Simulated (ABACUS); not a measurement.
## Geometry relaxation, with input and output: Fe (part 2 of 4)

Continued. System: Fe (2 atoms in the cell). Method: Kohn-Sham DFT of a periodic cell, LDA, PseudoDojo NC SR 0.4.1 LDA stringent, spin-polarised (ABACUS 3.10.1); cutoff 1891.19 eV, 10×10×6 k-mesh, fermi-dirac of 0.05 eV, collinear spins. The structure derives from a Materials Project entry.

Geometry of the input (Å; fractional positions):
```
2.4342  0.0000  0.0000
-1.2171  2.1080  0.0000
0.0000  0.0000  3.8419
Fe 0.6667  0.3333  0.7500
Fe 0.3333  0.6667  0.2500
```

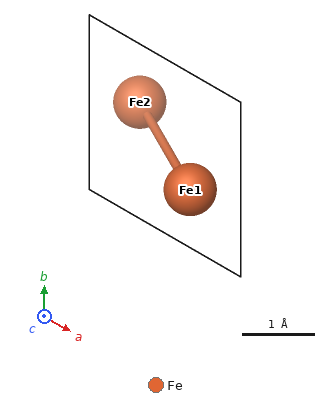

Figure 1. The starting structure (ball-and-stick view of the cell of the calculation, along the c axis; atoms are numbered from 1 in the order of the input).

### The program's output, continued
```
----------------------------------------------------------
 E_KohnSham     -505.0303889935      -6871.2909534685
 E_Harris       -504.7846899711      -6867.9480467702
 E_Fermi        1.5724940640         21.3948793415
----------------------------------------------------------

 PW ALGORITHM --------------- ION=   1  ELEC=   5--------------------------------
          total magnetism (Bohr mag/cell) = 0.0898780495503
       absolute magnetism (Bohr mag/cell) = 0.0999221925068
                        nelec for spin up = 16.0449390248
                      nelec for spin down = 15.9550609752

 Density error is 0.000190971742892
                          Error Threshold = 1.42609999708e-06
----------------------------------------------------------
     Energy           Rydberg                 eV
----------------------------------------------------------
 E_KohnSham     -505.0303253531      -6871.2900875954
 E_Harris       -505.2255829346      -6873.9467032822
 E_Fermi        1.5767345565         21.4525742012
----------------------------------------------------------

 PW ALGORITHM --------------- ION=   1  ELEC=   6--------------------------------
          total magnetism (Bohr mag/cell) = -0.0120771038118
       absolute magnetism (Bohr mag/cell) = 0.0152796077657
                        nelec for spin up = 15.9939614481
                      nelec for spin down = 16.0060385519

 Density error is 5.2521652524e-05
                          Error Threshold = 5.96786696536e-07
----------------------------------------------------------
     Energy           Rydberg                 eV
----------------------------------------------------------
 E_KohnSham     -505.0305372704      -6871.2929708782
 E_Harris       -504.9260276436      -6869.8710444580
 E_Fermi        1.5738261329         21.4130030685
----------------------------------------------------------

 PW ALGORITHM --------------- ION=   1  ELEC=   7--------------------------------
          total magnetism (Bohr mag/cell) = -0.0159796288534
       absolute magnetism (Bohr mag/cell) = 0.0173193023259
                        nelec for spin up = 15.9920101856
                      nelec for spin down = 16.0079898144

 Density error is 2.18248624675e-06
                          Error Threshold = 1.64130164137e-07
----------------------------------------------------------
     Energy           Rydberg                 eV
----------------------------------------------------------
 E_KohnSham     -505.0305426484      -6871.2930440500
 E_Harris       -505.0148325627      -6871.0792973686
 E_Fermi        1.5747203711         21.4251698043
----------------------------------------------------------

 PW ALGORITHM --------------- ION=   1  ELEC=   8--------------------------------
          total magnetism (Bohr mag/cell) = -0.00409952445915
       absolute magnetism (Bohr mag/cell) = 0.00429466129272
                        nelec for spin up = 15.9979502378
                      nelec for spin down = 16.0020497622

 Density error is 3.90270165347e-07
                          Error Threshold = 6.82026952109e-09
----------------------------------------------------------
     Energy           Rydberg                 eV
----------------------------------------------------------
 E_KohnSham     -505.0305451967      -6871.2930787213
 E_Harris       -505.0395748367      -6871.4159332765
 E_Fermi        1.5749414955         21.4281783554
----------------------------------------------------------

 PW ALGORITHM --------------- ION=   1  ELEC=   9--------------------------------
          total magnetism (Bohr mag/cell) = 0.000351801748914
       absolute magnetism (Bohr mag/cell) = 0.000466151569601
                        nelec for spin up = 16.0001759009
                      nelec for spin down = 15.9998240991

 Density error is 3.20387061381e-08
                          Error Threshold = 1.21959426671e-09
----------------------------------------------------------
     Energy           Rydberg                 eV
----------------------------------------------------------
 E_KohnSham     -505.0305455114      -6871.2930830040
 E_Harris       -505.0329443893      -6871.3257214120
 E_Fermi        1.5748752265         21.4272767198
----------------------------------------------------------

 PW ALGORITHM --------------- ION=   1  ELEC=  10--------------------------------
          total magnetism (Bohr mag/cell) = 0.00128970290591
       absolute magnetism (Bohr mag/cell) = 0.00137230009511
                        nelec for spin up = 16.0006448515
                      nelec for spin down = 15.9993551485

 Density error is 8.59523765394e-09
                          Error Threshold = 1.00120956682e-10
----------------------------------------------------------
     Energy           Rydberg                 eV
----------------------------------------------------------
 E_KohnSham     -505.0305455302      -6871.2930832598
 E_KS(sigma->0) -505.0296842881      -6871.2813654598
 E_Harris       -505.0306733192      -6871.2948219178
 E_band         -24.8458586172       -338.0452488966
 E_one_elec     -185.2598208435      -2520.5891739313
 E_Hartree      116.0342049629       1578.7263503957
 E_xc           -70.9067191515       -964.7354069466
 E_Ewald        -364.8964880139      -4964.6714171776
 E_entropy(-TS) -0.0017224842        -0.0234355999
 E_descf        0.0000000000         0.0000000000
 E_exx          0.0000000000         0.0000000000
 E_Fermi        1.5748531099         21.4269758070
----------------------------------------------------------

 charge density convergence is achieved
 final etot is -6871.2930833 eV
 EFERMI = 21.426975807 eV

 STATE ENERGY(eV) AND OCCUPATIONS    NSPIN == 2
SPIN UP :
[... levels at 28 further k points ...]

------------------------------------------------------------------------------------------
 TOTAL-FORCE (eV/Angstrom)
------------------------------------------------------------------------------------------
                       Fe1         0.0000000000         0.0000000000         0.0000000000
                       Fe2         0.0000000000         0.0000000000         0.0000000000
------------------------------------------------------------------------------------------

----------------------------------------------------------------
 TOTAL-STRESS (KBAR)
----------------------------------------------------------------
      -101.1614295261        -0.0000000000         0.0000000000
         0.0000000000      -101.1614295225         0.0000000000
        -0.0000000000         0.0000000000      -121.0567329451
----------------------------------------------------------------
 TOTAL-PRESSURE: -107.793197 KBAR

 Largest gradient in force is 0.000000 eV/A.
 Threshold is 0.020000 eV/A.

 Largest gradient in stress is 121.056733 kbar.
 Threshold is 0.500000 kbar.

 Relaxation is not converged yet!
CARTESIAN COORDINATES ( UNIT =       4.599891180400 Bohr ).
    atom                   x                   y                   z     mag                  vx                  vy                  vz
tauc_Fe1            0.4844406211        0.2796919230        1.1396751621  3.0000        0.0000000000        0.0000000000        0.0000000000
tauc_Fe2           -0.0000000001        0.5593838460        0.3798917207  3.0000        0.0000000000        0.0000000000        0.0000000000

                          Volume (Bohr^3) = 120.235917
                             Volume (A^3) = 17.817103

 Lattice vectors: (Cartesian coordinate: in unit of a_0)
            +0.968881           +0.000000           +0.000000
            -0.484441           +0.839076           -0.000000
            -0.000000           +0.000000           +1.519567
 Reciprocal vectors: (Cartesian coordinate: in unit of 2 pi/a_0)
            +1.032118           +0.595894           +0.000000
            -0.000000           +1.191787           -0.000000
            -0.000000           -0.000000           +0.658082

 -------------------------------------------
 STEP OF RELAXATION : 2
 -------------------------------------------

[... set-up of the moved cell ...]

 PW ALGORITHM --------------- ION=   2  ELEC=   1--------------------------------
 Notice: Threshold on eigenvalues was too large.
 hsover_error=0.320000 > DRHO=0.002460
 Origin diag ethr = 0.010000
 New diag ethr = 0.000008
          total magnetism (Bohr mag/cell) = -0.026603
       absolute magnetism (Bohr mag/cell) = 0.051302
                        nelec for spin up = 15.986699
                      nelec for spin down = 16.013301

 Density error is 0.002914768338
                          Error Threshold = 0.000007688244
----------------------------------------------------------
     Energy           Rydberg                 eV
----------------------------------------------------------
 E_KohnSham     -505.0240179410      -6871.2042708514
 E_Harris       -505.3888965033      -6876.1686983770
 E_Fermi        1.7821609029         24.2475430319
----------------------------------------------------------

[... 5 further cycles ...]
 PW ALGORITHM --------------- ION=   2  ELEC=   7--------------------------------
          total magnetism (Bohr mag/cell) = -0.000016895611
       absolute magnetism (Bohr mag/cell) = 0.000068412720
                        nelec for spin up = 15.999991552194
                      nelec for spin down = 16.000008447806

 Density error is 0.000000000892
                          Error Threshold = 0.000000000049
----------------------------------------------------------
     Energy           Rydberg                 eV
----------------------------------------------------------
 E_KohnSham     -505.0245595355      -6871.2116396237
 E_KS(sigma->0) -505.0238519991      -6871.2020130966
 E_Harris       -505.0245651979      -6871.2117166641
 E_band         -18.9331496456       -257.5987162670
 E_one_elec     -166.0136657627      -2258.7318002407
 E_Hartree      109.5218099685       1490.1206708454
 E_xc           -71.1430422706       -967.9507479352
 E_Ewald        -377.3882463979      -5134.6305092390
 E_entropy(-TS) -0.0014150729        -0.0192530542
 E_descf        0.0000000000         0.0000000000
 E_exx          0.0000000000         0.0000000000
 E_Fermi        1.7777472599         24.1874923388
----------------------------------------------------------

 charge density convergence is achieved
 final etot is -6871.21163962371 eV
 EFERMI = 24.18749233884 eV

 STATE ENERGY(eV) AND OCCUPATIONS    NSPIN == 2
SPIN UP :
[... levels at 28 further k points ...]

------------------------------------------------------------------------------------------
 TOTAL-FORCE (eV/Angstrom)
------------------------------------------------------------------------------------------
                       Fe1         0.0000000000         0.0000000000         0.0000000000
                       Fe2         0.0000000000         0.0000000000         0.0000000000
------------------------------------------------------------------------------------------

----------------------------------------------------------------
 TOTAL-STRESS (KBAR)
----------------------------------------------------------------
       268.7051134009         0.0000000000         0.0000000000
         0.0000000000       268.7051133906         0.0000000000
        -0.0000000000        -0.0000000000       301.1633976162
----------------------------------------------------------------
 TOTAL-PRESSURE: 279.524541 KBAR

 Largest gradient in force is 0.000000 eV/A.
 Threshold is 0.020000 eV/A.

 Largest gradient in stress is 301.163398 kbar.
 Threshold is 0.500000 kbar.

 Relaxation is not converged yet!
CARTESIAN COORDINATES ( UNIT =       4.599891180400 Bohr ).
    atom                   x                   y                   z     mag                  vx                  vy                  vz
tauc_Fe1            0.4949962036        0.2857861914        1.1695805004  3.0000        0.0000000000        0.0000000000        0.0000000000
tauc_Fe2           -0.0000000001        0.5715723829        0.3898601668  3.0000        0.0000000000        0.0000000000        0.0000000000

                          Volume (Bohr^3) = 128.826702
                             Volume (A^3) = 19.090125

 Lattice vectors: (Cartesian coordinate: in unit of a_0)
            +0.989992           +0.000000           +0.000000
            -0.494996           +0.857359           -0.000000
            -0.000000           +0.000000           +1.559441
 Reciprocal vectors: (Cartesian coordinate: in unit of 2 pi/a_0)
            +1.010109           +0.583187           +0.000000
            -0.000000           +1.166373           -0.000000
            -0.000000           -0.000000           +0.641256

 -------------------------------------------
 STEP OF RELAXATION : 3
 -------------------------------------------

[... set-up of the moved cell ...]

 PW ALGORITHM --------------- ION=   3  ELEC=   1--------------------------------
 Notice: Threshold on eigenvalues was too large.
 hsover_error=0.320000 > DRHO=0.007585
 Origin diag ethr = 0.010000
 New diag ethr = 0.000024
          total magnetism (Bohr mag/cell) = 0.060959
       absolute magnetism (Bohr mag/cell) = 0.101727
                        nelec for spin up = 16.030480
                      nelec for spin down = 15.969520

 Density error is 0.007431776673
                          Error Threshold = 0.000023701599
----------------------------------------------------------
     Energy           Rydberg                 eV
----------------------------------------------------------
 E_KohnSham     -505.0306845314      -6871.2949744675
 E_Harris       -504.3956223779      -6862.6545105956
 E_Fermi        1.6300977175         22.1786172553
----------------------------------------------------------

[... 5 further cycles ...]
 PW ALGORITHM --------------- ION=   3  ELEC=   7--------------------------------
          total magnetism (Bohr mag/cell) = 0.000255861184
       absolute magnetism (Bohr mag/cell) = 0.000375019069
                        nelec for spin up = 16.000127930592
                      nelec for spin down = 15.999872069408

 Density error is 0.000000005049
                          Error Threshold = 0.000000000100
----------------------------------------------------------
     Energy           Rydberg                 eV
----------------------------------------------------------
 E_KohnSham     -505.0321790344      -6871.3153082234
 E_KS(sigma->0) -505.0313690223      -6871.3042874437
 E_Harris       -505.0319095040      -6871.3116410753
 E_band         -23.0263220336       -313.2891836404
 E_one_elec     -179.1817074678      -2437.8921989309
 E_Hartree      113.9514703934       1550.3892928284
 E_xc           -70.9777045199       -965.7012124317
 E_Ewald        -368.8226174159      -5018.0891481299
 E_entropy(-TS) -0.0016200241        -0.0220415593
 E_descf        0.0000000000         0.0000000000
 E_exx          0.0000000000         0.0000000000
 E_Fermi        1.6372507984         22.2759399128
----------------------------------------------------------

 charge density convergence is achieved
 final etot is -6871.31530822338 eV
 EFERMI = 22.27593991277 eV

 STATE ENERGY(eV) AND OCCUPATIONS    NSPIN == 2
SPIN UP :
[... levels at 28 further k points ...]

------------------------------------------------------------------------------------------
 TOTAL-FORCE (eV/Angstrom)
```

The LDA cell relaxation behind this (2 atoms in its input) needed 2.6 min of wall time on 4 MPI ranks of Intel Xeon Platinum 8488C (Sapphire Rapids). The command was `OMP_NUM_THREADS=1 mpirun -np 4 abacus > log`. The host was shared with other jobs, which can slow a run.
